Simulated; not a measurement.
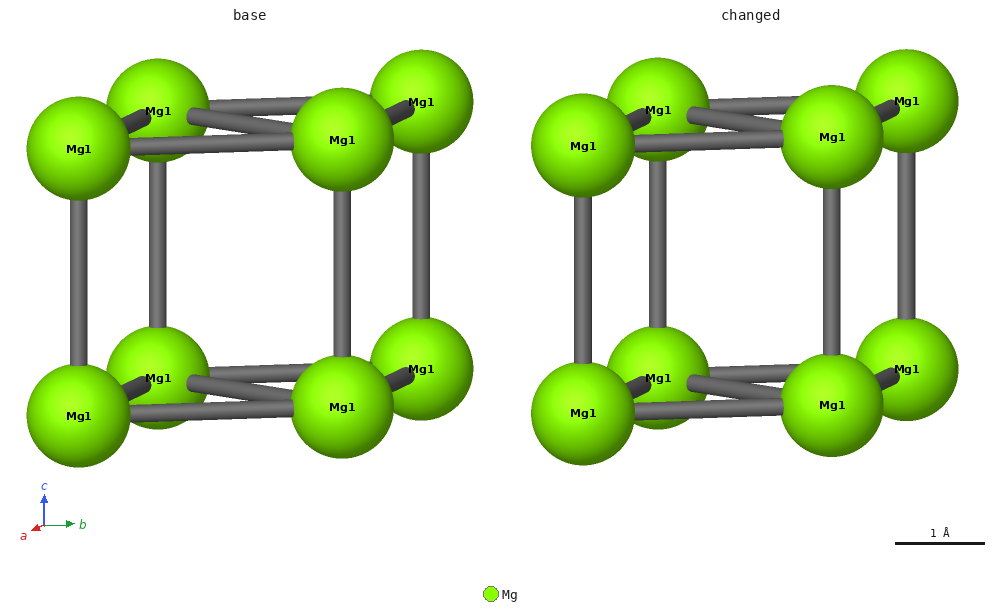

Left: a symmetric starting cell of Mg. Right: the same structure after one change, at the same scale. Style: ball-and-stick. Shown: the cell of the calculation, slightly off an axis.

Computed with DFT PBE, scalar-relativistic, plane waves, PAW. Set-up: plane-wave cutoff 420 eV; k-point mesh 15 × 15 × 12; occupations gaussian; smearing width 0.1 eV; no spin polarisation.

Question: What distinguishes the right structure from the left one?

Answer: The cell is strained by +0.4 % along c and −5.6 % across it (volume −10.6 %), the atoms keeping their fractional coordinates. No relaxation follows. The starting cell wasn't computed here and needn't be at equilibrium, so the pressure needn't be due to the change alone.

Question: What does the change do?

Answer: The pressure is 6.8 GPa (not all of it need come from the change, since the unchanged cell can be under pressure at this level too). The principal stresses (compression positive) are 0.7 GPa along c and 9.9 GPa across it. All forces vanish by symmetry. Some distances before and after: Mg–Mg 3.049 → 2.878 to 3.056 Å. The space group stays P6/mmm (No. 191).

Time and hardware: the PBE single point behind this took 2.8 s of wall time on one thread (processor not recorded). The program was a development build.
